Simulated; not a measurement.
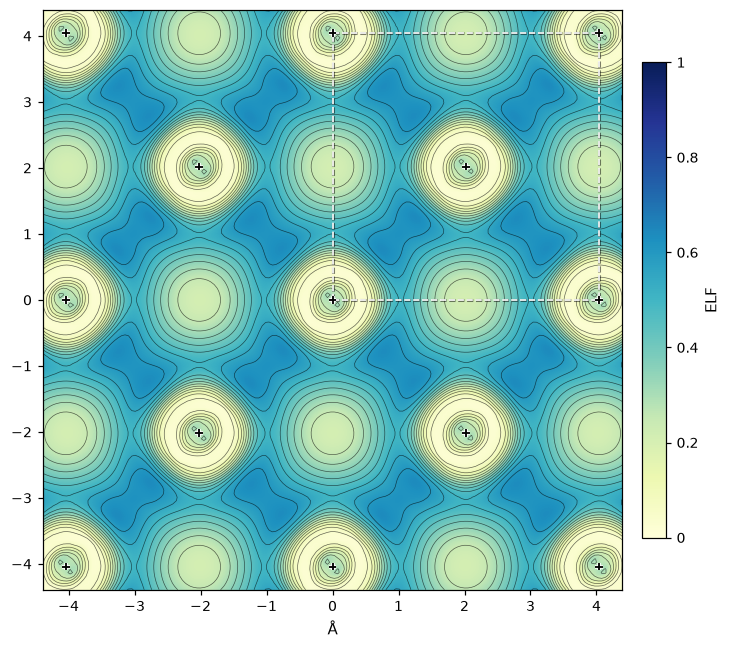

The ELF on a plane through atoms (crosses mark nuclei in the plane).

All numbers below come from an electronic-structure code, DFT PBE, scalar-relativistic, plane waves, PAW.

Candidates:
A. Ti2AlC, a = 3.07 Å, b = 3.07 Å, c = 13.74 Å, α = 90.00°, β = 90.00°, γ = 120.00°. Space group P6₃/mmc; a cell that goes back to a database of computed crystals (as listed there, or changed since), not necessarily the ambient phase; computed without spin polarisation.
B. Al, a = 4.04 Å, b = 4.04 Å, c = 4.04 Å, α = 90.00°, β = 90.00°, γ = 90.00°. Space group Fm-3m; computed without spin polarisation.
C. Nb (slab), a = 4.68 Å, b = 4.68 Å, c = 19.78 Å, α = 90.00°, β = 90.00°, γ = 120.00°. Not relaxed (largest force 1.9 eV/Å).

Q: Which candidate gave the map?

A: Candidate B: Al on the (001) plane of the conventional cell, which holds Al. Al–Al (2.86 Å): the ELF peaks at about 0.65 between the atoms.

Timing: 3 timed runs behind this needed 4.7 to 41 s of wall time each, on 1 to 4 threads of various Arm Neoverse and Intel Xeon processors. The hosts were shared, and the program was a development build.
